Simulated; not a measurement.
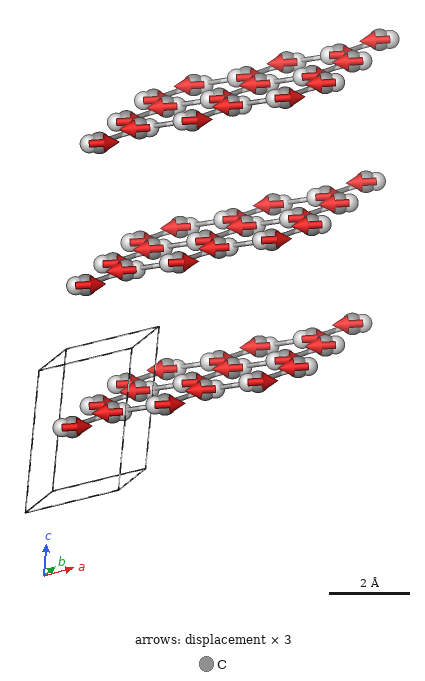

This is a relaxation of solid C (set up in P-1). The starting structure is drawn faded, the final one solid; red arrows show the displacements, magnified 3 times.

A ball-and-stick model of the cell of the calculation, reduced to other axes, repeated 3 × 3 × 3 with one cell outlined, seen slightly off an axis. Lengths and directions refer to the drawn axes.

Case: all atoms moved at random, sigma 0.25 Å for each component; relaxed back.

Theory: DFT LDA, scalar-relativistic, plane waves, PAW. (plane-wave cutoff 420 eV; k-point mesh 12 × 12 × 12; occupations gaussian; smearing width 0.05 eV; no spin polarisation; cell and atoms relaxed; force threshold 0.01 eV/Å; at most 80 steps)

Question: Describe the change and its energy.

Answer: Over 8 accepted moves (10 points after the start) the energy falls by 9.214 eV per cell of the calculation. Largest force component: 53 eV/Å at the start, 0.00023 eV/Å at the end. Pressure: 156.32 GPa at the start and −0.02 GPa at the end. At 2 points the geometry stayed and the basis and grid were re-selected for the new cell (energy shift of 0.3 meV per cell of the calculation at most each time). The largest moves relative to the cell, 0.26 Å, are those of C atoms. Cell: a = b unchanged at 2.445 Å, c 3.595 → 3.597 Å (+0.1 %). Volume +0.1 %. Some distances before and after: C–C 1.856 → 1.412 Å, C–C 0.971 → 1.412 Å, C–C 1.551 → 1.412 Å. Bond angles that change, for instance: C–C–C 150.9° → 120.0°, C–C–C 91.3° → 120.0°, C–C–C 116.2° → 120.0°. The space group (tolerance 0.01 Å) goes from P-1 (No. 2) to R-3m (No. 166). Cost: 3.2 min on 1 thread of Intel(R) Xeon(R) Platinum 8259CL CPU @ 2.50GHz (Skylake/Cascade Lake), with other jobs on the host, peak memory 0.5 GiB.
